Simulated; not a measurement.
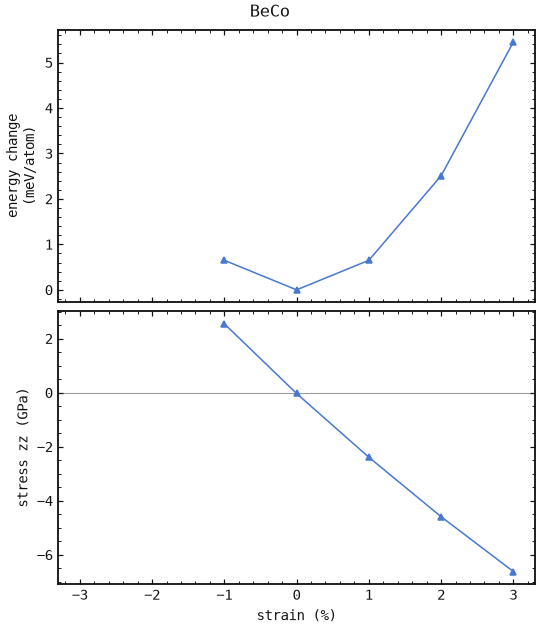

The picture above shows the energy change and stress zz against strain for BeCo, space group Pm-3m (No. 221).

Starting cell:
```yaml
crystal:
  lattice:
    - [2.56590, 0.00000, 0.00000]
    - [0.00000, 2.56590, 0.00000]
    - [0.00000, 0.00000, 2.56590]
  atoms:
    - { symbol: Be, position: [0.00000, 0.00000, 0.00000] }
    - { symbol: Co, position: [0.50000, 0.50000, 0.50000] }
```

Calculation: energy, stress and cell of a relaxed crystal along a series of strains, atoms and what the cell freedom names relaxed within the symmetry; stress is positive in compression; plane waves with PAW datasets, Γ-centred k mesh; energies extrapolated to zero smearing. Level: PBEsol, collinear spin. The state reached is ferromagnetic.

```json
{"setting": "wave cutoff", "value": "420 eV"}
{"setting": "k mesh", "value": "20×20×20"}
{"setting": "occupations", "value": "Gaussian"}
{"setting": "smearing width", "value": "0.1 eV"}
{"setting": "strain kind", "value": "uniaxial along c"}
{"setting": "cell freedom", "value": "lengths a and b free, angles held"}
```

The points at strain −3 % and −2 % are left out of the plot. What values does the calculation give there?

| strain (%) | energy change (meV/atom) | stress zz (GPa) |
| --- | --- | --- |
| −3 | 6.35 | 8.24 |
| −2 | 2.73 | 5.29 |

Wall-clock times with 2 atoms in the input: PBEsol single point, 17 s on one thread of Arm Neoverse V1; PBEsol cell relaxation (6 runs), 98 s to 1.7 min each on one thread of Arm Neoverse V2. Launch command: `dft run input.yaml --threads 1 --pin off --max-ram 2560MiB --backend cpu --events-out ev --progress --plain --runs-dir out`. This isn't a like-for-like benchmark. The hosts were shared, and the program was a development build.
